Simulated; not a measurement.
TlI: several calculations on one system

## 1. Relaxation

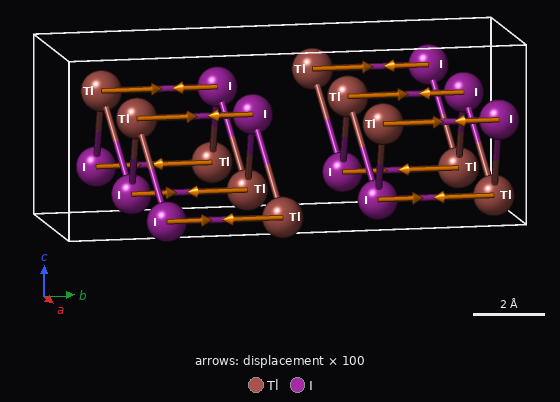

A relaxation of a crystal of TlI (set up in Cmcm). The starting structure is drawn; orange arrows show the displacements (the part carried along by the change of the cell is left out), 100 times their true length.

A ball-and-stick model of the cell of the calculation, repeated 2 × 1 × 1 with one cell outlined, seen slightly off an axis.

Case: biaxial strain in the a-b plane of +2.0 %; c and atoms relaxed.

Computed with DFT r2SCAN, scalar-relativistic, plane waves, PAW.

The input:
```yaml
crystal:
  lattice:
    - [4.7577697172, 0.0, 0.0]
    - [0.0, 13.3485427625, 0.0]
    - [0.0, 0.0, 5.1996338628]
  atoms:
    - { symbol: Tl, position: [0.5, 0.8901737134, 0.25] }
    - { symbol: Tl, position: [0.0, 0.6098262866, 0.75] }
    - { symbol: Tl, position: [0.0, 0.3901737134, 0.25] }
    - { symbol: Tl, position: [0.5, 0.1098262866, 0.75] }
    - { symbol: I, position: [0.5, 0.6367801151, 0.25] }
    - { symbol: I, position: [0.0, 0.8632198849, 0.75] }
    - { symbol: I, position: [0.0, 0.1367801151, 0.25] }
    - { symbol: I, position: [0.5, 0.3632198849, 0.75] }
basis:
  ecutwfc: 500
kpoints:
  mp_grid: { grid: [6, 2, 4] }
hamiltonian:
  xc: r2scan
scf:
  occupations: { method: gaussian, width: 0.02 }
output:
  forces: true
  stress: true
  eigenvalues: true
relax:
  adjacent_minimum: "off"
  f_tol: 0.008
  max_steps: 40
  cell: { stress_tol: 0.015, fix: [a, b, gamma] }
```

Run as
```bash
dft run input.yaml --threads 1 --pin off --max-ram 2560MiB --backend cpu --events-out ev --progress --plain --runs-dir out
```

What did the optimiser do to the structure, and how much energy did it gain?

After 2 accepted moves (3 points after the start) the energy has fallen by 0.4 meV per atom. The largest force component goes from 0.036 to 0.0043 eV/Å. The pressure goes from −0.39 to −0.18 GPa. At 1 point the geometry stayed and the basis and grid were re-selected for the new cell (energy shift of less than 0.05 meV per atom at most each time). The largest moves relative to the cell, 0.018 Å, are those of Tl1, Tl2, Tl3 and Tl4. Tl3 goes along −b. By element the largest moves are Tl 0.018 Å, I 0.013 Å. Cell: a unchanged at 4.758 Å, b unchanged at 13.349 Å, c 5.200 → 5.157 Å (−0.8 %). Volume −0.8 %. Some distances before and after: Tl1–I5 3.382 → 3.351 Å, Tl1–I6 3.542 → 3.526 Å. The space group stays Cmcm (No. 63). Cost: 3.2 min on 1 thread of Intel(R) Xeon(R) Platinum 8375C CPU @ 2.90GHz (Ice Lake), with other jobs on the host, peak memory 1.4 GiB.

Limits of the set-up: without a dispersion correction the spacing of layers or molecules that only dispersion holds together is unreliable.

## 2. Relaxation

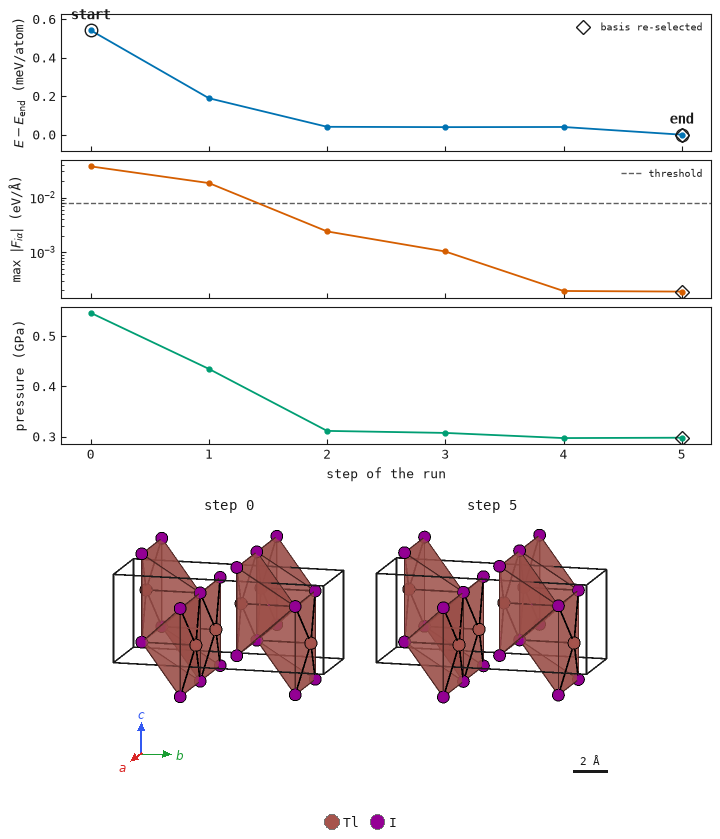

First and last geometry of a relaxation of a crystal of TlI (set up in Cmcm), with the history of the run. The picture is a polyhedral view of the cell of the calculation, seen slightly off an axis.

Case: biaxial strain in the a-b plane of -2.0 %; c and atoms relaxed.

Level of theory: DFT r2SCAN, scalar-relativistic, plane waves, PAW. (plane-wave cutoff 500 eV; k-point mesh 6 × 2 × 4; occupations gaussian; smearing width 0.02 eV; no spin polarisation; cell relaxed at fixed a, b, gamma; force threshold 0.008 eV/Å; at most 40 steps)

### What do the curves and the structures tell?

It converged. The largest moves relative to the cell, 0.013 Å, are those of I atoms. Largest moves by element: I 0.013 Å, Tl 0.012 Å. Cell: a unchanged at 4.571 Å, b unchanged at 12.825 Å, c 5.326 → 5.382 Å (+1.1 %). Volume +1.1 %. Among the contacts that change: I–Tl 3.301 → 3.326 Å, I–Tl 3.526 → 3.548 Å. The space group stays Cmcm (No. 63). After 4 accepted moves (5 points after the start) the energy has fallen by 0.5 meV per atom. The largest force component goes from 0.037 to 0.00019 eV/Å. The pressure goes from 0.55 to 0.30 GPa. At 1 point the geometry stayed and the basis and grid were re-selected for the new cell (energy shift of less than 0.05 meV per atom at most each time). Cost: 4 min on 1 thread of Intel(R) Xeon(R) Platinum 8375C CPU @ 2.90GHz (Ice Lake), with other jobs on the host, peak memory 1.4 GiB.

Limits of the set-up: without a dispersion correction the spacing of layers or molecules that only dispersion holds together is unreliable.

## 3. A change

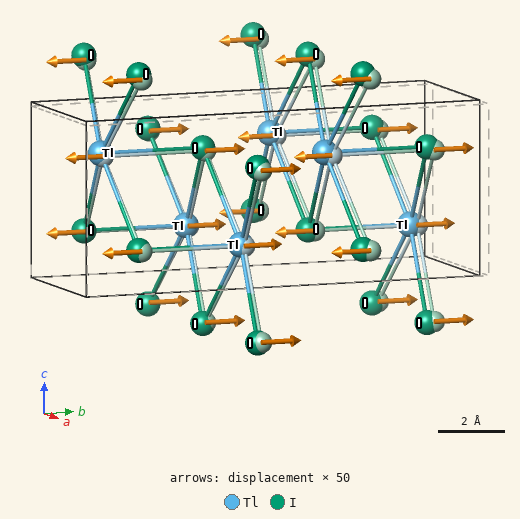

Crystalline TlI (set up in Cmcm), drawn pale, and a changed version of it, drawn solid. The orange arrows show how the atoms are displaced (without the part that the change of the cell carries along), magnified 50 times. The picture is a ball-and-stick view of the cell of the calculation, seen slightly off an axis.

Theory: DFT r2SCAN, scalar-relativistic, plane waves, PAW. Set-up: plane-wave cutoff 500 eV; k-point mesh 6 × 2 × 4; occupations gaussian; smearing width 0.02 eV; no spin polarisation.

Describe the change and its computed effect.

Answer. Biaxial strain in the a–b plane, −2.0 %, is applied. The c axis and the atoms are relaxed. The drawn cell changes as follows: a 4.664 → 4.571 Å (−2.0 %), b 13.087 → 12.825 Å (−2.0 %), c 5.263 → 5.382 Å (+2.3 %); the volume changes by −1.8 %. The largest moves relative to the cell, 0.026 Å, are those of I atoms. Largest moves by element: I 0.026 Å, Tl 0.025 Å. Near-neighbour distances before and after: I–Tl 3.342 → 3.326 Å, I–Tl 3.534 → 3.548 Å. The space group stays Cmcm (No. 63). Energy change: +2.3 meV per atom. Pressure: 0.0 GPa before, 0.3 GPa after. The principal stresses (compression positive) are 0.6 GPa along b, 0.3 GPa along a, none along the third axis.

Limits of the set-up: without a dispersion correction the spacing of layers or molecules that only dispersion holds together is unreliable.
